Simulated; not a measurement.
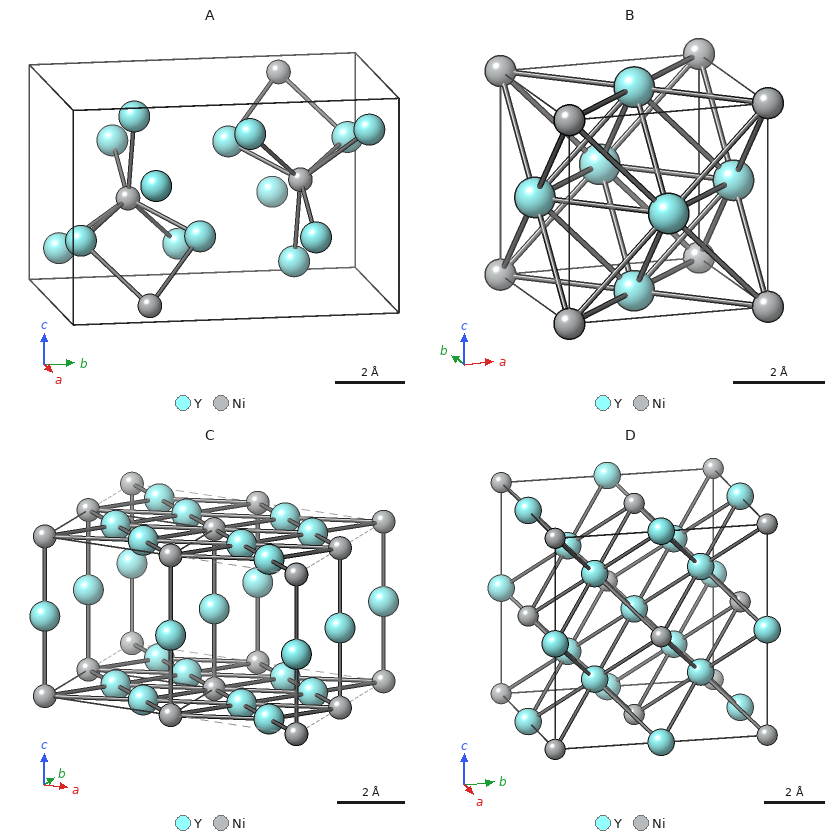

Four structures of Y3Ni, each relaxed to rest (conventional cells in solid outline, small ones repeated, each panel with its own scale). Method: DFT PBE, scalar-relativistic, plane waves, PAW, without spin polarisation (spin-restricted runs, not always the ground states).

Give the type and space group of each panel.

A: 16 atoms a cell on a primitive orthorhombic lattice, Pnma; B: Cu₃Au (L1₂) type, Pm-3m; C: 4 atoms a cell on a primitive hexagonal lattice, P6/mmm; D: D0₃ (BiF₃ or Fe₃Al type), Fm-3m.

Rank them by energy, lowest first.

A, then C (+366 meV/atom), B (+395 meV/atom) and D (+471 meV/atom), energies at zero smearing.

Collect the results in a table.

| panel | structure | E − E(lowest) (meV/atom) | volume (Å³/atom) | gap (eV) |
| --- | --- | --- | --- | --- |
| A | Pnma | 0 | 26.4 | metal |
| C | P6/mmm | 366 | 29.4 | metal |
| B | Pm-3m | 395 | 25.3 | metal |
| D | Fm-3m | 471 | 25.3 | metal |

Some of these may be structure types tried for this composition rather than known phases, and the most stable form need not be among them. Gaps are taken on the k-mesh, the band path or extra points of each run.

Time and hardware: 4 timed runs behind this (PBE cell relaxation; inputs of 4 to 16 atoms) needed 18 s to 7.2 min of wall time each, on 1 to 4 threads of various Arm Neoverse and Intel Xeon processors. The hosts were shared with other jobs. The program was a development build.
